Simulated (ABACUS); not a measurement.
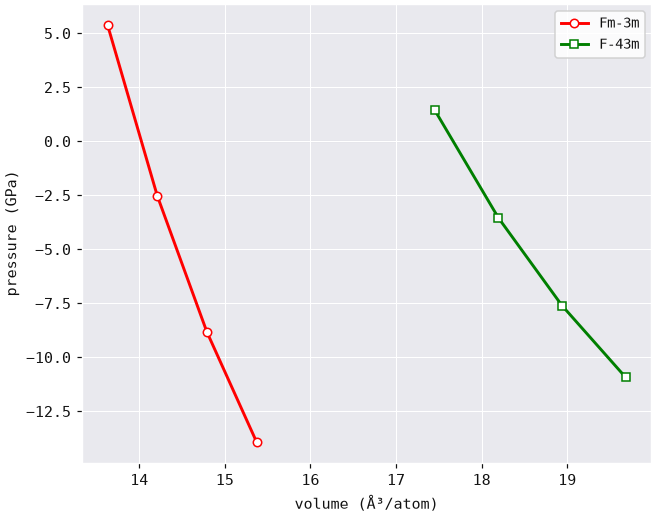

The figure shows the pressure against volume, with one curve for each structure, for YN.

Calculation (ABACUS 3.10.1): DFT in plane waves or numerical atomic orbitals with pseudopotentials, no spin polarisation; energies at scaled volumes of the given cell, shape and fractions fixed, counted from the fit's minimum, third-order Birch-Murnaghan fit. Level: LDA.

occupations Fermi–Dirac; smearing width 0.05 eV; wave cutoff 1143 eV; density cutoff 4572 eV.

Settings that differ: Fm-3m: k mesh 7×7×7, potentials PseudoDojo-NC-SR-0.4.1-LDA-standard; F-43m: k mesh 6×6×6, potentials SG15-ONCV-1.2-PBE.

Tabulate the plotted points.

Fm-3m:
```csv
volume (Å³/atom),pressure (GPa)
13.63,5.38
14.21,-2.52
14.79,-8.83
15.37,-13.92
```

F-43m:
```csv
volume (Å³/atom),pressure (GPa)
17.45,1.43
18.20,-3.55
18.94,-7.61
19.68,-10.93
```

Cost: 9 of the runs behind this (LDA equation of state; inputs of 2 atoms) took 2.9 to 13 s of wall time each (median 4.9 s), on 4 MPI ranks of AMD EPYC 7R43 (Zen 3) or Intel Xeon Platinum 8488C (Sapphire Rapids). The hosts were shared, so the times are rough.
